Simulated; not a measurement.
# ZrO2 (P4_2/nmc): relaxation of cell and ions in Python

What cell does ZrO2 (P4_2/nmc) relax to? Wanted for ZrO2 (P4_2/nmc): a relaxation of cell and ions.

Program: an electronic-structure code through its Python package. Level of theory: DFT PBEsol, plane waves, PAW. These are calculated values, not measurements.

## 1. The structure

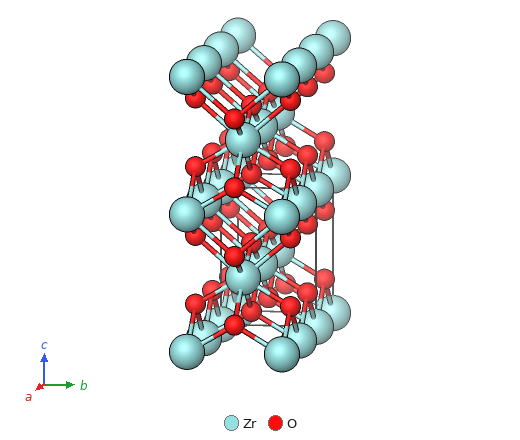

The structure that the script starts from, seen slightly off an axis (zirconium light teal, oxygen red). 3×1×2 cells are drawn. Atoms on cell faces are repeated.

The script reads zro2.extxyz:

```xyz
6
Lattice="3.5961 0.0 0.0 0.0 3.5961 0.0 0.0 0.0 5.177" Properties=species:S:1:pos:R:3 pbc="T T T"
Zr    0.00000000    0.00000000    0.00000000
Zr    1.79805000    1.79805000    2.58850000
O     0.00000000    1.79805000    1.05093100
O     0.00000000    1.79805000    3.63943100
O     1.79805000    0.00000000    1.53756900
O     1.79805000    0.00000000    4.12606900
```

## 2. The code

zro2_vcrelax.py

```python
"""Variable-cell relaxation of ZrO2."""

from dataclasses import dataclass
import itertools
import json
import warnings

import dft
import matplotlib.pyplot as plt
import numpy as np


@dataclass(frozen=True)
class Settings:
    functional: str = "pbesol"
    kmesh: tuple[int, ...] = (6, 6, 4)
    occupations: str = "Fixed"


opts = Settings()

def edges_and_angles(cell):
    cell = np.asarray(cell)
    a, b, c = np.linalg.norm(cell, axis=1)
    cosines = cell[1] @ cell[2] / (b * c), cell[0] @ cell[2] / (a * c), cell[0] @ cell[1] / (a * b)
    return (a, b, c, *np.degrees(np.arccos(cosines)))

warnings.simplefilter("ignore", dft.DeckWarning)

zro2 = dft.Crystal.from_extxyz("zro2.extxyz")

# edges free, angles fixed
calc = (
    zro2.calculation()
    .functional(opts.functional)
    .kpoints(*opts.kmesh, center="gamma")
    .occupations(opts.occupations)
    .relax(fix_cell=["angles"], stress_tolerance=0.1)
    .density()
)
result = calc.run(threads=1, events_out="stream.ndjson")
with open("stream.ndjson") as stream:
    events = [json.loads(line) for line in stream]
steps = [e["data"] for e in events if e["event"] == "relax_step"]
data = result.report
print("step   energy (eV)     max comp. (eV/A)   P (GPa)  SCF")
for s in steps:
    print(f"{s['step']:4d} {s['lagrangian_ev']:15.5f} {s['allowed_force_max_ev_ang']:12.4f} {s['pressure_gpa']:10.3f} {s['n_scf']:5d}")

first, last = steps[0], steps[-1]
symbols = [site.symbol for site in result.lattice.sites]
print(f"energy gained {first['lagrangian_ev'] - last['lagrangian_ev']:.4f} eV in {len(steps) - 1} steps")
for label, vectors in (("before", first["cell_ang"]), ("after", result.lattice.cell_ang)):
    print(label, "a b c (A) {:.4f} {:.4f} {:.4f}  angles {:.2f} {:.2f} {:.2f}".format(*edges_and_angles(vectors)), f" V = {abs(np.linalg.det(vectors)):.3f} A^3")
print("final stress xx yy zz (GPa, compression positive):", np.round(np.diag(data["stress_gpa"]), 3) + 0.0)

fig, (top, bottom) = plt.subplots(2, 1, sharex=True, figsize=(4.5, 4))
top.plot([s["lagrangian_ev"] - last["lagrangian_ev"] for s in steps], "o-")
top.set_ylabel("E - E(final) (eV)")
bottom.semilogy([max(s["allowed_force_max_ev_ang"], 1e-6) for s in steps], "s-")
bottom.set(xlabel="step", ylabel="largest force (eV/A)")
fig.tight_layout()
fig.savefig("relax.png", dpi=100)

print("relaxed fractional positions")
for site in result.lattice.sites:
    print(f"  {site.symbol:2s}", " ".join(f"{v % 1:8.5f}" for v in np.round(site.position_frac, 5)))

print("atom   start x y z (A)              end x y z (A)")
for symbol, a, b in zip(symbols, first["positions_ang"], last["positions_ang"]):
    print(f"{symbol:3s}", " ".join(f"{v:8.4f}" for v in a), "  ", " ".join(f"{v:8.4f}" for v in b))

for key in ("converged", "n_iterations", "n_electrons", "n_kpoints", "n_pw", "n_symmetry_ops", "free_energy_ev", "fermi_energy_ev"):
    print(f"{key:18s} {data[key]}")

# valence electrons inside a sphere about each atom
rho = result.density()
total = sum(channel.density_e_per_ang3 for channel in rho.channels[:2])
grid_cell = np.asarray(rho.fft_grid_basis) @ result.lattice.cell_ang
mesh = np.stack(np.meshgrid(*[np.arange(n) / n for n in rho.dims], indexing="ij"), axis=-1)
for site in result.lattice.sites:
    offset = mesh - site.position_ang @ np.linalg.inv(grid_cell)
    offset -= offset.round()
    distance = np.min([np.linalg.norm((offset + shift) @ grid_cell, axis=-1) for shift in itertools.product((-1, 0, 1), repeat=3)], axis=0)
    inside = [total[distance < radius].sum() * rho.cell_volume_ang3 / total.size for radius in (0.8, 1.0, 1.2)]
    print(site.symbol, "electrons within 0.8, 1.0, 1.2 A:", np.round(inside, 2))
```

## 3. What the engine is handed

The engine receives this input:

```yaml
crystal:
  lattice:
    - [3.5961, 0.0, 0.0]
    - [0.0, 3.5961, 0.0]
    - [0.0, 0.0, 5.177]
  atoms:
    - { symbol: Zr, position: [0.0, 0.0, 0.0] }
    - { symbol: Zr, position: [0.5, 0.5, 0.5] }
    - { symbol: O, position: [0.0, 0.5, 0.203] }
    - { symbol: O, position: [0.0, 0.5, 0.7030000000000001] }
    - { symbol: O, position: [0.5, 0.0, 0.29700000000000004] }
    - { symbol: O, position: [0.5, 0.0, 0.7970000000000002] }
kpoints:
  mp_grid:
    grid: [6, 6, 4]
    shift: [0.0, 0.0, 0.0]
hamiltonian:
  xc: pbesol
scf:
  occupations:
    method: fixed
relax:
  cell:
    stress_tol: 0.1
    fix: [angles]
output:
  write_density: true
```

## 4. The run

Command:

```console
$ python zro2_vcrelax.py
```

What it wrote:

```text
step   energy (eV)     max comp. (eV/A)   P (GPa)  SCF
   1    -10511.38035       0.0561     -1.993     6
   2    -10511.38642       0.0284      0.412     5
   3    -10511.38662       0.0169      0.091     4
   4    -10511.38640       0.0107     -0.077     4
   5    -10511.38637       0.0014     -0.016     5
   6    -10511.38467       0.0011     -0.062     4
energy gained 0.0043 eV in 5 steps
before a b c (A) 3.5961 3.5961 5.1770  angles 90.00 90.00 90.00  V = 66.949 A^3
after a b c (A) 3.5848 3.5848 5.1776  angles 90.00 90.00 90.00  V = 66.535 A^3
final stress xx yy zz (GPa, compression positive): [-0.064 -0.064 -0.059]
relaxed fractional positions
  Zr  0.00000  0.00000  0.00000
  Zr  0.50000  0.50000  0.50000
  O   0.00000  0.50000  0.20147
  O   0.00000  0.50000  0.70147
  O   0.50000  0.00000  0.29853
  O   0.50000  0.00000  0.79853
atom   start x y z (A)              end x y z (A)
Zr    0.0000   0.0000   0.0000     -0.0000  -0.0000   0.0000
Zr    1.7980   1.7980   2.5885      1.7924   1.7924   2.5888
O     0.0000   1.7980   1.0509      0.0000   1.7924   1.0431
O     0.0000   1.7980   3.6394     -0.0000   1.7924   3.6319
O     1.7980   0.0000   1.5376      1.7924   0.0000   1.5457
O     1.7980   0.0000   4.1261      1.7924  -0.0000   4.1345
converged          True
n_iterations       4
n_electrons        48.0
n_kpoints          30
n_pw               1277
n_symmetry_ops     16
free_energy_ev     -10511.384666456823
fermi_energy_ev    11.244500472133263
Zr electrons within 0.8, 1.0, 1.2 A: [6.07 7.91 9.05]
Zr electrons within 0.8, 1.0, 1.2 A: [6.07 7.91 9.05]
O electrons within 0.8, 1.0, 1.2 A: [4.92 6.04 6.92]
O electrons within 0.8, 1.0, 1.2 A: [4.92 6.04 6.92]
O electrons within 0.8, 1.0, 1.2 A: [4.92 6.04 6.92]
O electrons within 0.8, 1.0, 1.2 A: [4.92 6.04 6.92]
```

Run time: 16 s. Hardware: 1 thread of Arm Neoverse V2, shared host; peak memory 0.46 GiB.

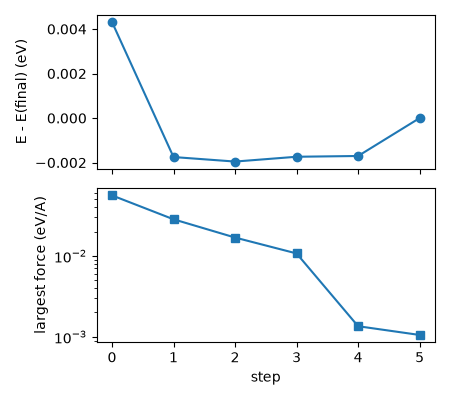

The script's own figure, relax.png.

## 5. The run's own record

From the engine's report, whether the script printed it or not:

```
                                                                  item         value
                                                     SCF cycles in all            28
                                                       k-points solved            30
                                                           plane waves          1277
                                                                 bands            30
                                                     valence electrons            48
                                                      free energy (eV)  -10511.38467
                                                      Fermi level (eV)        11.245
lowest empty less highest filled level on the mesh, by band count (eV)         4.016
                              pressure (GPa; positive when compressed)         -0.06
```

## 6. Path of the relaxation

The steps of the relaxation:

| step | energy from step 1 (eV/cell) | largest force component (eV/Å) | pressure (GPa) | volume (Å³) |
| --- | --- | --- | --- | --- |
| 1 | 0.0000 | 0.0561 | -1.99 | 66.95 |
| 2 | -0.0061 | 0.0284 | 0.41 | 66.33 |
| 3 | -0.0063 | 0.0169 | 0.09 | 66.42 |
| 4 | -0.0061 | 0.0107 | -0.08 | 66.52 |
| 5 | -0.0060 | 0.0014 | -0.02 | 66.54 |
| 6 | -0.0043 | 0.0011 | -0.06 | 66.54 |

Step 1 is the start. Step 6 repeats the geometry before it on a plane-wave basis chosen anew for that cell, so its energy need not be comparable with the rows above.

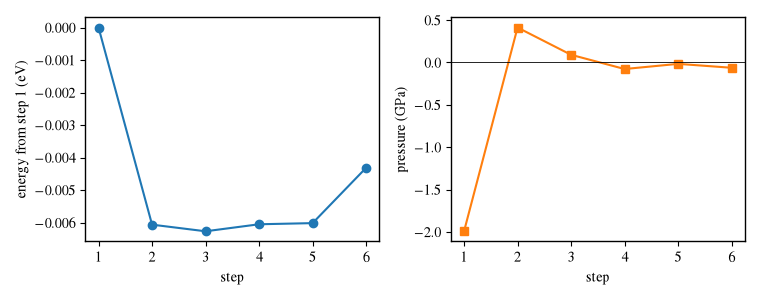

Energy and pressure along the relaxation.

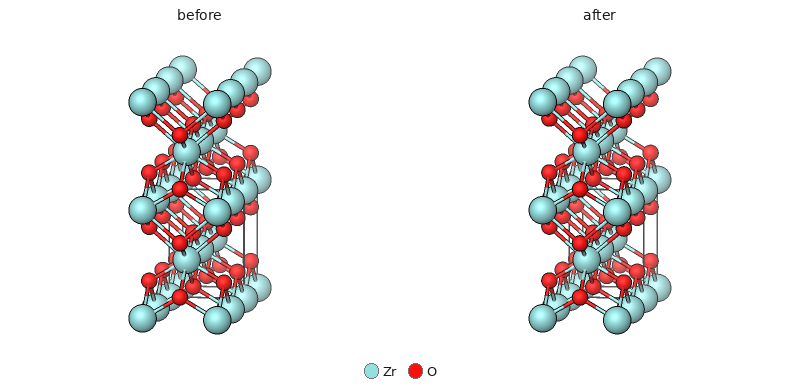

Before and after, at one scale. The change is too small to see at this scale.

|  | before | after | change |
| --- | --- | --- | --- |
| a (Å) | 3.596 | 3.585 | -0.3 % |
| b (Å) | 3.596 | 3.585 | -0.3 % |
| c (Å) | 5.177 | 5.178 | 0.0 % |
| volume (Å³/atom) | 11.16 | 11.09 | -0.6 % |
| shortest distance (Å) | 2.083 | 2.074 | -0.4 % |
| space group (0.01 Å) | P4_2/nmc | P4_2/nmc | same |

Forces and stress were held to the start's 16 operations: a distortion of lower symmetry was not tested.

## 7. Summary of results

| quantity | value |
| --- | --- |
| free energy | -10511.3847 eV (-1751.8974 eV/atom) |
| moves of the relaxation | 4 |
| energy gained (ahead of the last change of basis) | 1.0 meV/atom |
| last largest force component | 0.0011 eV/Å |
| relaxed conventional cell | a = 3.585 Å, b = 3.585 Å, c = 5.178 Å, α = 90.00°, β = 90.00°, γ = 90.00° |
| space group at the end | P4_2/nmc |

What this shows: The volume shrank by 0.6 % over 4 moves, and the space group stayed P4_2/nmc. No spin polarisation was allowed. The Fermi level of a run with fixed occupations marks the highest occupied state on its mesh, not mid-gap. The zero of the levels is a convention of the potentials, so an absolute Fermi energy is no work function. Energies along a relaxation are free energies. Rows at an unchanged volume are solved on a plane-wave basis chosen afresh for that cell, so the energy jumps there and such rows are no steps of the walk. Densities and potentials on the grid are those of the valence electrons, and inside the cores they hang on the potentials used.
